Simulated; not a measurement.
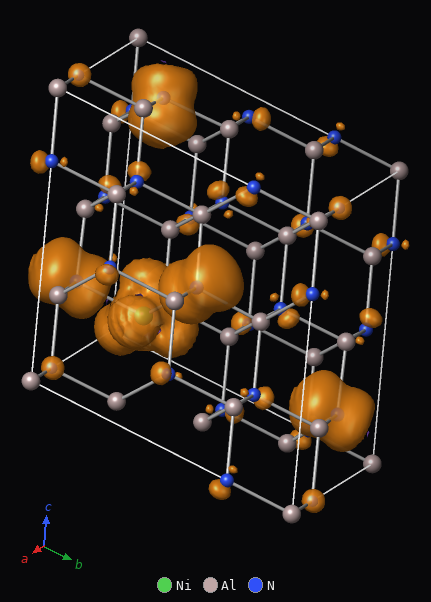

Figure. Al$_{15}$NiN$_{16}$ (cell with a defect). Isosurfaces of the spin density (up minus down) at +0.015 (orange) and −0.015 e/Å³ (purple), seen slightly off an axis. Sticks mark near contacts.

Spin-polarised.

Theory: DFT PBE, scalar-relativistic, plane waves, PAW.

The density is the valence pseudo-density of a PAW calculation; it isn't the true density close to the nuclei.

Q: Where is the spin, and how is it ordered?

A: The spin density sits on Ni: +1.6 μB in one cell of 32 atoms, with smaller moments on other sites: N (up to +0.19 μB): with much of the spin spread outside that site. The cell of the calculation (32 atoms) carries 3.0 μB of net spin moment.

Cost: the PBE relaxation behind this (32 atoms in its input) needed 35 s on 4 threads of Arm Neoverse V1, with a peak memory of 1.1 GiB. The host was shared with other jobs. The program was a development build.
